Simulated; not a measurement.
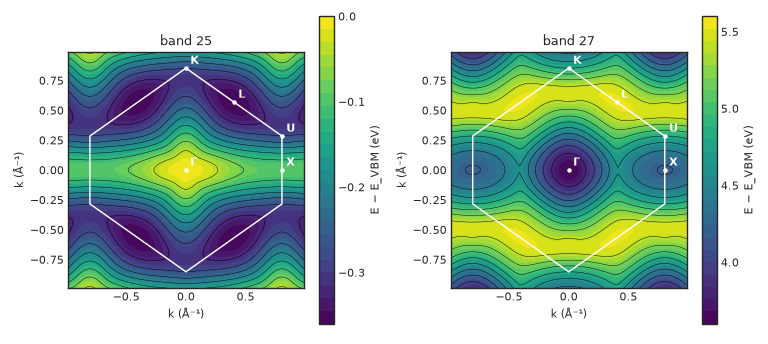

Two bands of CsI (Fm-3m) over the plane through Γ, X and L: the highest mostly filled and the lowest mostly empty one.

The calculation used DFT PBE, spin-orbit coupling, plane waves, PAW; levels and slopes on a dense k mesh at the converged density. Non-magnetic. With an inversion centre and no moment every band is doubly degenerate; a pair is shown and named once. The levels come from a k mesh of 26×26×26 points. Cell and positions as given, without relaxation. The cell comes from a database of computed structures, not from a measurement.

Give both levels and their distance at the named points.

Answer.
| point | lower band (eV) | upper band (eV) | distance (eV) |
| --- | --- | --- | --- |
| Γ | 0.00 | 3.60 | 3.60 |
| X | −0.09 | 4.18 | 4.28 |
| L | −0.36 | 5.54 | 5.90 |

Where are the band edges of the whole zone?

Answer. The valence band has one maximum at Γ, two bands meeting there, with masses of 0.63 and 5.59 mₑ for the two bands, each the same along x, y and z; the conduction band has one minimum at Γ, mass 0.35 mₑ in all directions. The gap is direct, 3.60 eV at this level of theory, which underestimates gaps and can reorder valleys that lie close.

The run behind this (2 atoms in its input) needed 2.8 min (wall time) on one thread of AMD EPYC 9R45 (Zen 5), with a peak memory of 2.1 GiB. The command was `dft run input.yaml --threads 1 --pin off --max-ram 3072MiB --backend cpu --events-out ev --progress --plain --runs-dir out`. The host was shared, so the time is rough. The program was a development build.
